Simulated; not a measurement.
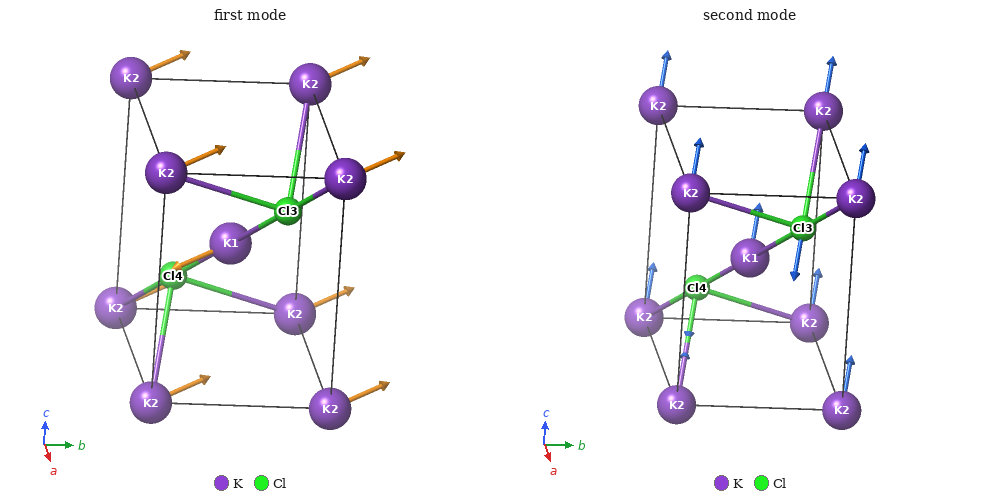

The system is KCl (Fm-3m, No. 225; 4 atoms in the cell); the picture shows the reference structure; its two panels give the patterns of the first and the second mode as arrows. 
- The energy is mapped over two normal modes frozen in (zone-centre modes of the 4-atom cell of this scan, which folds in the wave vector (0, 0, 1/2) of the primitive cell).
- First axis: amplitude of mode 4 (101 cm⁻¹), largest displacement. Second axis: amplitude of mode 9 (139 cm⁻¹), largest displacement.
- Nothing is relaxed (the cell and all other modes fixed).
- Grid: 11 × 11 points; 36 points were computed and 85 follow by symmetry.
- Points are written as (first, second).
- Energies are in meV per cell, from the lowest grid point.
- The calculation used DFT PBEsol, scalar-relativistic, plane waves, PAW. Settings: cutoff 420 eV, k-mesh 6×6×6, gaussian smearing 0.05 eV, no spin polarisation.

Its coordinates:

```
CELL_PARAMETERS angstrom
0.00000 -3.12070 -3.12070
-3.12070 0.00000 -3.12070
3.12070 3.12070 -6.24141
ATOMIC_POSITIONS crystal
K 0.50000 0.50000 0.50000
K 0.00000 0.00000 0.00000
Cl 0.75000 0.75000 0.75000
Cl 0.25000 0.25000 0.25000
```

The input of one point:

```yaml
crystal:
  lattice:
    - [0.0, -3.1207041401, -3.1207041401]
    - [-3.1207041401, 0.0, -3.1207041401]
    - [3.1207041401, 3.1207041401, -6.2414082803]
  atoms:
    - { symbol: K, position: [0.5, 0.5, 0.5] }
    - { symbol: K, position: [0.0, 1.0, 0.0] }
    - { symbol: Cl, position: [0.75, 0.75, 0.75] }
    - { symbol: Cl, position: [0.25, 0.25, 0.25] }
basis:
  ecutwfc: 420
kpoints:
  mp_grid: { grid: [6, 6, 6] }
hamiltonian:
  xc: pbesol
scf:
  occupations: { method: gaussian, width: 0.05 }
output:
  forces: true
  stress: true
  eigenvalues: true
```

Range: amplitude of mode 4 (101 cm⁻¹), largest displacement from −0.454 to 0.454 Å; amplitude of mode 9 (139 cm⁻¹), largest displacement from −0.112 to 0.112 Å.

**What will the energy surface look like?**

The lowest grid point is at (0.000 Å, 0.000 Å). No other kind of well shows on this grid. The highest grid point, (−0.454 Å, −0.112 Å), lies 420 meV above the lowest. The gap on the k-mesh is 5.1 eV at the lowest point and runs from 5.1 to 5.1 eV over the map.

| second ↓, first → | −0.454 | −0.363 | −0.272 | −0.182 | −0.091 | 0.000 | 0.091 | 0.182 | 0.272 | 0.363 | 0.454 |
| --- | --- | --- | --- | --- | --- | --- | --- | --- | --- | --- | --- |
| 0.112 | 420 | 287 | 188 | 119 | 78 | 65 | 78 | 119 | 188 | 287 | 420 |
| 0.090 | 383 | 255 | 159 | 92 | 53 | 40 | 53 | 92 | 159 | 255 | 383 |
| 0.067 | 355 | 230 | 137 | 73 | 35 | 22 | 35 | 73 | 137 | 230 | 355 |
| 0.045 | 336 | 214 | 122 | 59 | 22 | 10 | 22 | 59 | 122 | 214 | 336 |
| 0.022 | 325 | 204 | 113 | 51 | 14 | 2 | 14 | 51 | 113 | 204 | 325 |
| 0.000 | 321 | 200 | 111 | 48 | 12 | 0 | 12 | 48 | 111 | 200 | 321 |
| −0.022 | 325 | 204 | 113 | 51 | 14 | 2 | 14 | 51 | 113 | 204 | 325 |
| −0.045 | 336 | 214 | 122 | 59 | 22 | 10 | 22 | 59 | 122 | 214 | 336 |
| −0.067 | 355 | 230 | 137 | 73 | 35 | 22 | 35 | 73 | 137 | 230 | 355 |
| −0.090 | 383 | 255 | 159 | 92 | 53 | 40 | 53 | 92 | 159 | 255 | 383 |
| −0.112 | 420 | 287 | 188 | 119 | 78 | 65 | 78 | 119 | 188 | 287 | 420 |

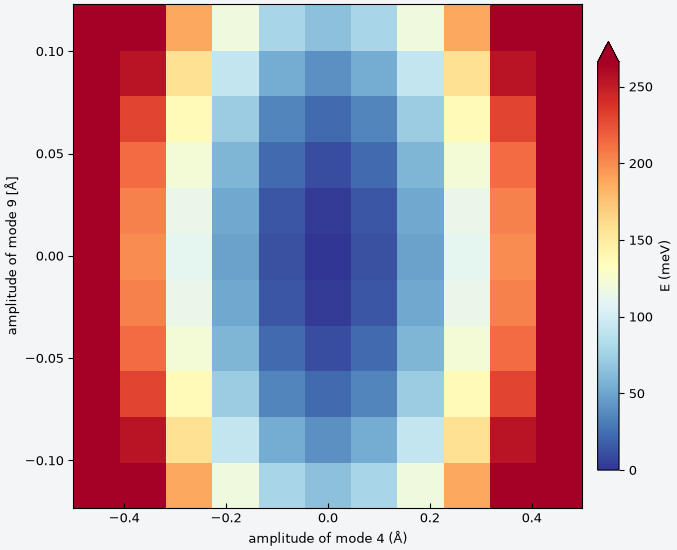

The picture shows one coloured cell a grid point, one colour for all values above the top of the scale.

Time for the 36 points that were run: 5.9 min on 1 thread of Intel(R) Xeon(R) 6975P-C (Granite Rapids), with other jobs on the host.
